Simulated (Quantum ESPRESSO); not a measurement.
**Run report: Te, band-structure run (part 2 of 2)**

Continued. System: Te (P3₁21, 3 atoms in the cell). Method: Kohn-Sham DFT of a periodic cell, PBEsol, GBRV 1.5 PBEsol, no spin polarisation (Quantum ESPRESSO 7.5); cutoff 612.26 eV, 7×7×5 k-mesh, fermi-dirac of 0.05 eV. The structure derives from an entry of the Crystallography Open Database.

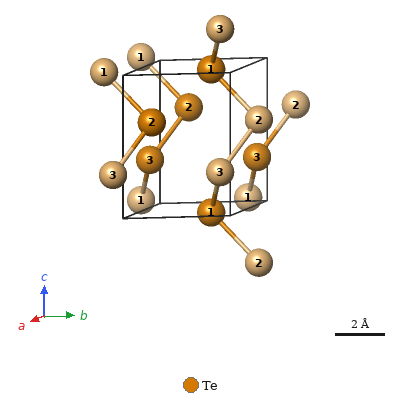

Figure 1. The structure as given in the input (ball-and-stick view of the cell of the calculation, seen slightly off an axis; neighbours outside the cell are drawn fainter; atoms are numbered from 1 in the order of the input). An atom can appear more than once, as a periodic image.

Log, continued:
```
    -6.5351  -5.3291  -4.2894   0.8290   1.2199   2.3459   3.1901   3.6963
     5.1857   6.8128   8.1389   8.7854   9.7391  12.4830  13.3236

          k = 0.1358 0.5488 0.2858 (  3496 PWs)   bands (ev):

    -6.2636  -5.7362  -4.1734   0.3713   1.3575   1.8975   3.7997   4.7975
     5.2865   6.9835   7.3919   8.2551  10.3434  11.6603  13.6149

          k = 0.2716 0.4704 0.0000 (  3521 PWs)   bands (ev):

    -6.5862  -4.9221  -4.6490   1.3148   1.3296   2.5803   2.9662   3.2466
     3.3861   8.4061   8.7373   8.9182  10.4514  11.0645  12.8249

          k = 0.2716 0.4704 0.1429 (  3514 PWs)   bands (ev):

    -6.4823  -5.2639  -4.3998   0.8095   1.3301   2.0904   2.9088   4.0290
     4.6385   7.7105   8.1600   8.8364  10.6625  11.1273  12.8818

          k = 0.2716 0.4704 0.2858 (  3505 PWs)   bands (ev):

    -6.1914  -5.7396  -4.1936   0.6511   0.9197   1.3195   4.2420   5.2985
     5.7305   6.5031   7.3068   7.9129  11.1402  11.8112  12.6672

          k = 0.0000 0.1568-0.1429 (  3481 PWs)   bands (ev):

    -7.4729  -5.4778  -3.4656   2.0075   2.6970   3.0764   4.1806   4.4607
     4.6997   7.0042   7.1300   7.5387  10.4256  11.0855  11.4626

          k = 0.0000 0.1568-0.2858 (  3503 PWs)   bands (ev):

    -7.0566  -6.3730  -2.7626   1.9249   2.9011   3.1807   3.8756   4.1591
     4.5643   6.8923   7.2210   7.4414  10.2559  10.8858  11.4871

          k = 0.0000 0.3136-0.1429 (  3495 PWs)   bands (ev):

    -7.1133  -5.2927  -3.9117   1.5393   2.0690   2.7104   3.0513   4.2672
     4.6726   7.1494   7.7481   8.7252  10.1673  11.2767  12.0492

          k = 0.0000 0.3136-0.2858 (  3508 PWs)   bands (ev):

    -6.7453  -6.0713  -3.4464   1.3308   2.3931   2.6077   3.6604   3.7135
     4.3021   7.4812   8.0243   8.4988  10.6338  11.1668  11.8888

          k = 0.0000 0.4704-0.1429 (  3499 PWs)   bands (ev):

    -6.6923  -5.2634  -4.2596   1.1190   1.3987   2.3418   3.0326   4.3266
     4.5650   6.9722   7.6544   9.2084   9.4749  12.2567  13.4898

          k = 0.0000 0.4704-0.2858 (  3499 PWs)   bands (ev):

    -6.4126  -5.7548  -4.0790   0.4638   2.0340   2.3824   3.5387   3.8523
     4.6543   7.5691   7.8759   8.4097  10.3549  11.1674  13.6755

          k =-0.1358 0.3920-0.1429 (  3504 PWs)   bands (ev):

    -6.8105  -5.2421  -4.1714   1.1116   1.5701   2.5223   2.9049   3.8478
     5.3534   6.7425   7.9489   9.0593  10.0271  11.1544  12.8733

          k =-0.1358 0.3920-0.2858 (  3507 PWs)   bands (ev):

    -6.4846  -5.8720  -3.8632   0.8957   1.5013   2.0542   3.8004   4.5355
     4.8134   7.2406   7.7997   8.3327  10.6661  11.3045  11.9232

     the Fermi energy is     6.0560 ev

!    total energy              =     -79.30191020 Ry
     estimated scf accuracy    <          2.0E-10 Ry
     smearing contrib. (-TS)   =      -0.00000896 Ry
     internal energy E=F+TS    =     -79.30190124 Ry

     The total energy is F=E-TS. E is the sum of the following terms:
     one-electron contribution =      10.08836937 Ry
     hartree contribution      =       3.16018143 Ry
     xc contribution           =     -42.93582710 Ry
     ewald contribution        =     -49.61462494 Ry

     convergence has been achieved in   8 iterations

     Forces acting on atoms (cartesian axes, Ry/au):

     atom    1 type  1   force =    -0.00382074   -0.00661772   -0.00000000
     atom    2 type  1   force =    -0.00382074    0.00661772    0.00000000
     atom    3 type  1   force =     0.00764148    0.00000000    0.00000000

     Total force =     0.013235     Total SCF correction =     0.000017

     Computing stress (Cartesian axis) and pressure

          total   stress  (Ry/bohr**3)                   (kbar)     P=       -9.66
  -0.00007239   0.00000000   0.00000000          -10.65        0.00        0.00
   0.00000000  -0.00007239   0.00000000            0.00      -10.65        0.00
   0.00000000   0.00000000  -0.00005222            0.00        0.00       -7.68

=------------------------------------------------------------------------------=
   JOB DONE.
=------------------------------------------------------------------------------=
```

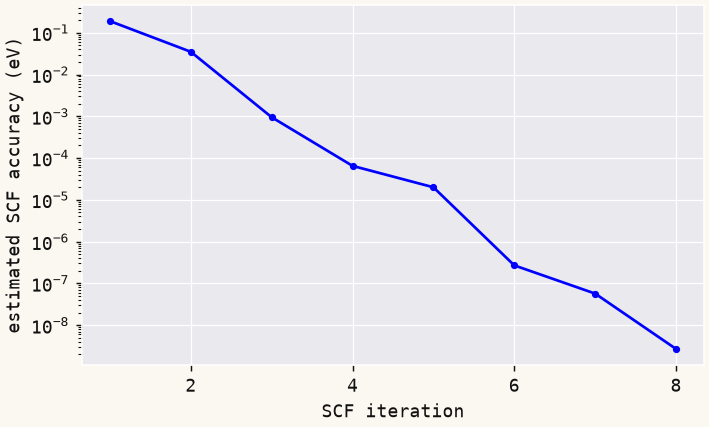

Figure 2. Convergence of the self-consistent field: estimated SCF accuracy against the iteration. The field takes 8 iterations in all.

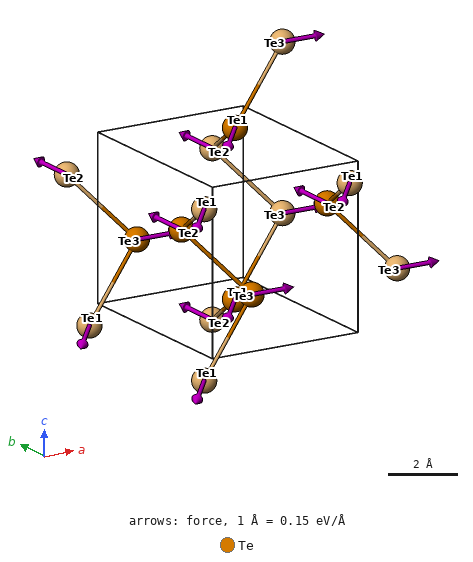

Figure 3. Forces on the atoms as pink arrows (ball-and-stick view of the cell of the calculation, seen at an oblique angle; neighbours outside the cell are drawn fainter; atoms are numbered from 1 in the order of the input). The largest act on all 3 Te atoms (0.20 eV/Å). The geometry is not a stationary point of this energy.

This output came from the following input.

The input:
```
&CONTROL
  calculation = 'scf'
  prefix = 'pwscf'
  outdir = './tmp'
  pseudo_dir = './pseudo'
  tprnfor = .true.
  tstress = .true.
  disk_io = 'low'
/
&SYSTEM
  ibrav = 0
  celldm(1) = 8
  nat = 3
  ntyp = 1
  ecutwfc = 45
  ecutrho = 360
  nbnd = 15
  occupations = 'smearing'
  smearing = 'fd'
  degauss = 0.00367493
/
&ELECTRONS
  conv_thr = 6d-10
  electron_maxstep = 120
  mixing_beta = 0.5
/
ATOMIC_SPECIES
Te   127.6000 te_pbesol_v1.uspp.F.UPF
CELL_PARAMETERS alat
  1.0521050198854   0.0000000000000   0.0000000000000
 -0.5260525099427   0.9111496746803   0.0000000000000
  0.0000000000000   0.0000000000000   1.3993421952854
ATOMIC_POSITIONS crystal
Te     0.7310000000    0.7310000000    0.0000000000
Te     0.0000000000    0.2690000000    0.6666666667
Te     0.2690000000    0.0000000000    0.3333333333
K_POINTS automatic
7 7 5 0 0 0
```

File bands.in:
```
&CONTROL
  calculation = 'bands'
  prefix = 'pwscf'
  outdir = './tmp'
  pseudo_dir = './pseudo'
  disk_io = 'low'
  verbosity = 'high'
/
&SYSTEM
  ibrav = 0
  celldm(1) = 8
  nat = 3
  ntyp = 1
  ecutwfc = 45
  ecutrho = 360
  nbnd = 15
  occupations = 'smearing'
  smearing = 'fd'
  degauss = 0.00367493
/
&ELECTRONS
  conv_thr = 1d-08
  electron_maxstep = 120
  mixing_beta = 0.5
  diago_full_acc = .true.
  startingwfc = 'random'
/
ATOMIC_SPECIES
Te   127.6000 te_pbesol_v1.uspp.F.UPF
CELL_PARAMETERS alat
  1.0521050198854   0.0000000000000   0.0000000000000
 -0.5260525099427   0.9111496746803   0.0000000000000
  0.0000000000000   0.0000000000000   1.3993421952854
ATOMIC_POSITIONS crystal
Te     0.7310000000    0.7310000000    0.0000000000
Te     0.0000000000    0.2690000000    0.6666666667
Te     0.2690000000    0.0000000000    0.3333333333
K_POINTS crystal
60
 0.0000000000  0.0000000000  0.0000000000 1
 0.0714285714  0.0000000000  0.0000000000 1
 0.1428571429  0.0000000000  0.0000000000 1
 0.2142857143  0.0000000000  0.0000000000 1
 0.2857142857  0.0000000000  0.0000000000 1
 0.3571428571  0.0000000000  0.0000000000 1
 0.4285714286  0.0000000000  0.0000000000 1
 0.5000000000  0.0000000000  0.0000000000 1
 0.4583333333  0.0833333333  0.0000000000 1
 0.4166666667  0.1666666667  0.0000000000 1
 0.3750000000  0.2500000000  0.0000000000 1
 0.3333333333  0.3333333333  0.0000000000 1
 0.2962962963  0.2962962963  0.0000000000 1
 0.2592592593  0.2592592593  0.0000000000 1
 0.2222222222  0.2222222222  0.0000000000 1
 0.1851851852  0.1851851852  0.0000000000 1
 0.1481481481  0.1481481481  0.0000000000 1
 0.1111111111  0.1111111111  0.0000000000 1
 0.0740740741  0.0740740741  0.0000000000 1
 0.0370370370  0.0370370370  0.0000000000 1
 0.0000000000  0.0000000000  0.0000000000 1
 0.0000000000  0.0000000000  0.1000000000 1
 0.0000000000  0.0000000000  0.2000000000 1
 0.0000000000  0.0000000000  0.3000000000 1
 0.0000000000  0.0000000000  0.4000000000 1
 0.0000000000  0.0000000000  0.5000000000 1
 0.0625000000  0.0000000000  0.5000000000 1
 0.1250000000  0.0000000000  0.5000000000 1
 0.1875000000  0.0000000000  0.5000000000 1
 0.2500000000  0.0000000000  0.5000000000 1
 0.3125000000  0.0000000000  0.5000000000 1
 0.3750000000  0.0000000000  0.5000000000 1
 0.4375000000  0.0000000000  0.5000000000 1
 0.5000000000  0.0000000000  0.5000000000 1
 0.4583333333  0.0833333333  0.5000000000 1
 0.4166666667  0.1666666667  0.5000000000 1
 0.3750000000  0.2500000000  0.5000000000 1
 0.3333333333  0.3333333333  0.5000000000 1
 0.3000000000  0.3000000000  0.5000000000 1
 0.2666666667  0.2666666667  0.5000000000 1
 0.2333333333  0.2333333333  0.5000000000 1
 0.2000000000  0.2000000000  0.5000000000 1
 0.1666666667  0.1666666667  0.5000000000 1
 0.1333333333  0.1333333333  0.5000000000 1
 0.1000000000  0.1000000000  0.5000000000 1
 0.0666666667  0.0666666667  0.5000000000 1
 0.0333333333  0.0333333333  0.5000000000 1
 0.0000000000  0.0000000000  0.5000000000 1
 0.5000000000  0.0000000000  0.5000000000 1
 0.5000000000  0.0000000000  0.4000000000 1
 0.5000000000  0.0000000000  0.3000000000 1
 0.5000000000  0.0000000000  0.2000000000 1
 0.5000000000  0.0000000000  0.1000000000 1
 0.5000000000  0.0000000000  0.0000000000 1
 0.3333333333  0.3333333333  0.0000000000 1
 0.3333333333  0.3333333333  0.1000000000 1
 0.3333333333  0.3333333333  0.2000000000 1
 0.3333333333  0.3333333333  0.3000000000 1
 0.3333333333  0.3333333333  0.4000000000 1
 0.3333333333  0.3333333333  0.5000000000 1
```

Command:
```bash
OMP_NUM_THREADS=1 mpirun -n 2 pw.x -nk 2 -in pw.in > pw.out
OMP_NUM_THREADS=1 mpirun -n 2 pw.x -nk 2 -in bands.in > bands.out
```

Summary:

- outcome: converged
- space group (tolerance 0.01 Å): P3₁21 (152)
- electrons treated: 18
- free energy: −1078.9575 eV
- Fermi energy: 6.056 eV
- gap on the k-point mesh: 0.58 eV
- gap on the band path: 0.15 eV
- pressure: −0.97 GPa
- largest force (length of the vector): 0.196 eV/Å
- hardware: 2 threads of AMD EPYC (Zen 5), 32 GiB of memory available, shared host
- wall time: 18 s (CPU time 35 s)
- peak memory: 0.32 GiB
